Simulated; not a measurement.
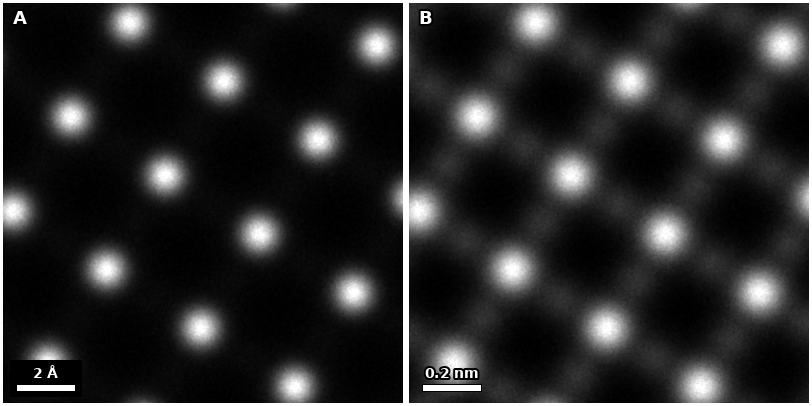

Two simulated images of the same area of TaO$_{2}$F (P4/mmm, No. 123) along [001], with a probe of 1.02 Å. One is incoherent Z contrast (Z^1.8 per atom), the other the projected potential of neutral atoms blurred by the probe (iDPC-like, thin sample). Brightness is counted from the darkest point of the image. Shot noise was added. Structure used: the end point of a relaxation with DFT, PBE, plane waves, PAW.

**Which panel is which, and how can one tell?**

A is the Z-contrast image and B the potential image. The columns of 1 O per repeat reach about 3 % of the brightest peak (1 Ta + 1 F) in A but about 19 % in B, mainly since the potential grows much more slowly with atomic number. The O columns show clearly in B alone.

The PBE relaxation behind this (4 atoms in its input) took 2.9 s on 2 threads of Intel Xeon 6975P-C (Granite Rapids). The host was shared, and the program was a development build.
